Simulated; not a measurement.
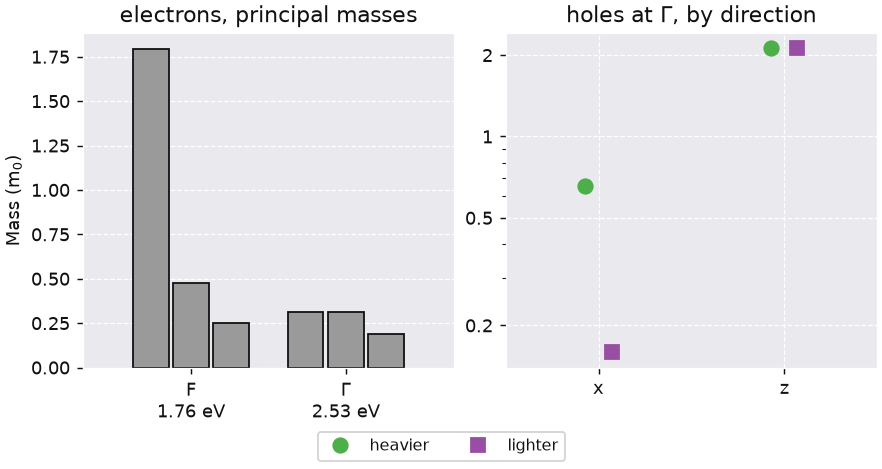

Effective masses at the band extrema of RbLuSe$_{2}$, space group R-3m, 4 atoms in the primitive cell, in a cell relaxed beforehand (a = 4.092 Å, c = 23.534 Å (hexagonal axes)), in units of the free-electron mass, from finite differences of the levels. Left, the three principal masses of each conduction valley, with its energy above the valence top; right, the masses of the bands that meet at the valence top.

Method: PBEsol, built-in PAW set, no spin polarisation, no spin-orbit coupling, 6×6×6 k mesh, 420 eV cutoff.

What are the masses of the lowest valley?

It lies at F, 1.76 eV above the valence top, with principal masses 1.79, 0.477 and 0.251. Its 3 equivalent valleys give a density-of-states mass N^(2/3) (m1 m2 m3)^(1/3) = 1.25.

How do the hole masses depend on direction?

Along x (in the plane) 0.655 and 0.159; along z (along c) 2.12 and 2.12.

Not shown: a further valence band at Γ, 0.384 eV under the top.

| valley | energy (eV) | valleys | m1 | m2 | m3 |
| --- | --- | --- | --- | --- | --- |
| F | 1.76 | 3 | 1.79 | 0.477 | 0.251 |
| Γ | 2.53 | 1 | 0.313 | 0.313 | 0.188 |

Spin-orbit coupling is left out, which matters for Lu and Se. The PAW data sets were made with another functional. LDA, GGA and most meta-GGA functionals understate gaps. Semilocal functionals put the filled 4f levels of Lu too high. Without spin-orbit coupling the bands that meet at the top aren't the heavy and light holes of experiment. An understated gap makes light masses too light.

The run behind this (4 atoms in its input) took 4.5 s on 2 threads of Intel Xeon 6975P-C (Granite Rapids), with a peak memory of 0.5 GiB. Launch command: `dft run input.yaml --threads 2 --pin off --max-ram 6144MiB --backend cpu --events-out ev --progress --plain --runs-dir out`. The host was shared, and the program was a development build.
